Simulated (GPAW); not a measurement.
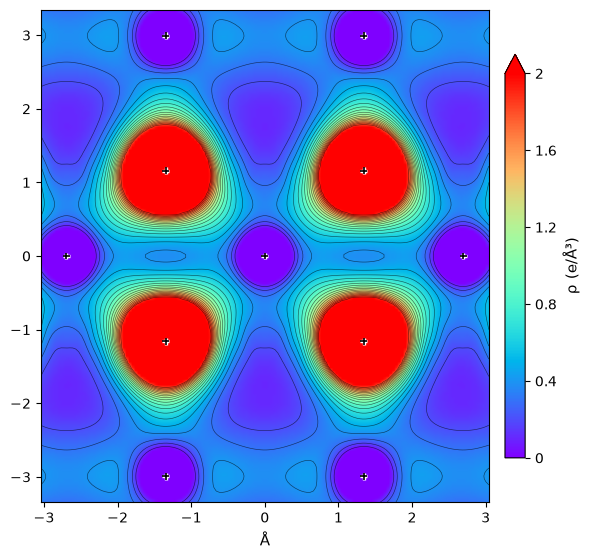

The valence pseudo-density on a plane through atoms (crosses mark nuclei in the plane).

All numbers below come from GPAW, Kohn-Sham DFT of a periodic cell, PBEsol, PAW data sets made by gpaw-setup for the functional.

Candidates:
A. CoSi, a = 4.44 Å, b = 4.44 Å, c = 4.44 Å, α = 90.00°, β = 90.00°, γ = 90.00°. Space group P2₁3; computed pressure about −6 GPa in this cell; spin-polarised.
B. SiO2, a = 4.23 Å, b = 4.23 Å, c = 2.69 Å, α = 90.00°, β = 90.00°, γ = 90.00°. Space group P4₂/mnm; a cell that goes back to a database of computed crystals (as listed there, or changed since), not necessarily the ambient phase; computed pressure about −3 GPa in this cell.

Question: Which system is this?

Answer: Candidate B: SiO2 on the (110) plane of the conventional cell, which holds Si and O. Si–O (1.78 Å): ρ is about 0.93 e/Å³ halfway. Si–O (1.84 Å): ρ is about 0.8 e/Å³ halfway.

Timing: of two timed runs behind this (inputs of 6 to 8 atoms), the shorter took 20 s of wall time and the longer 5.7 min, on one thread of AMD EPYC 7R43 (Zen 3) or Arm Neoverse V2. Among them: PBEsol single point, 5.7 min. The hosts were shared with other jobs, which can slow a run.
